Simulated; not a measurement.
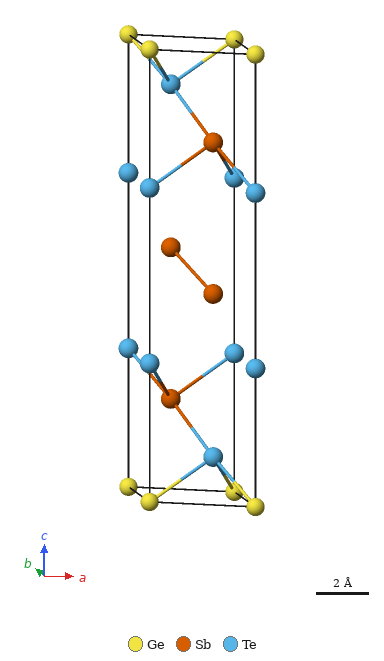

Normal modes of a crystal of GeSb4Te4, space group P-3m1 (No. 164), at the zone centre. The picture is a ball-and-stick view of the cell of the calculation, seen slightly off an axis.

Method: DFT PBE, scalar-relativistic, plane waves, PAW. (plane-wave cutoff 420 eV; k-point mesh 12 × 12 × 2; occupations gaussian; smearing width 0.01 eV; no spin polarisation)

Frequencies are those without the non-analytic (LO–TO) term.

List the optical modes.

Answer. The calculation's cell holds 9 atoms, so there are 24 optical modes, in 16 levels. The optical modes span 4E_u + 4E_g + 4A₂u + 4A₁g. No level is unstable.

| level | symmetry | frequency (cm⁻¹) | activity |
| --- | --- | --- | --- |
| 1 | E_u | 17 | infrared-active |
| 2 | E_g | 32 | Raman-active |
| 3 | A₂u | 33 | infrared-active |
| 4 | A₁g | 46 | Raman-active |
| 5 | E_u | 50 | infrared-active |
| 6 | E_u | 64 | infrared-active |
| 7 | A₂u | 83 | infrared-active |
| 8 | E_g | 96 | Raman-active |
| 9 | E_g | 103 | Raman-active |
| 10 | A₁g | 110 | Raman-active |
| 11 | E_u | 111 | infrared-active |
| 12 | A₂u | 118 | infrared-active |
| 13 | E_g | 144 | Raman-active |
| 14 | A₂u | 157 | infrared-active |
| 15 | A₁g | 159 | Raman-active |
| 16 | A₁g | 172 | Raman-active |

The modes drawn as arrows (one member of each degenerate set), 6 of the levels:

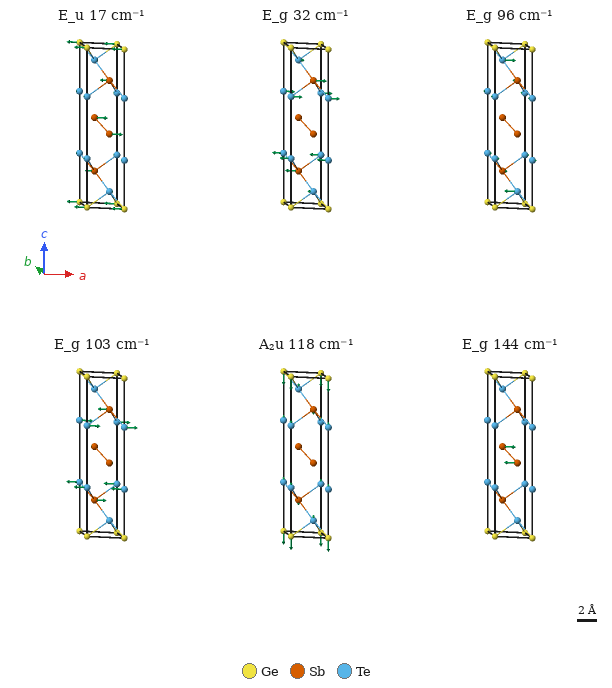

Limits of the set-up: without a dispersion correction the spacing of layers or molecules that only dispersion holds together is unreliable.

The PBE phonon run behind this needed 6.4 min of wall time on 4 threads of Intel Xeon 6975P-C (Granite Rapids), with a peak memory of 6.1 GiB. Launch command: `dft run input.yaml --threads 4 --pin off --max-ram 12288MiB --backend cpu --events-out ev --progress --plain --runs-dir out`. The host was shared, so the time is rough. The program was a development build.
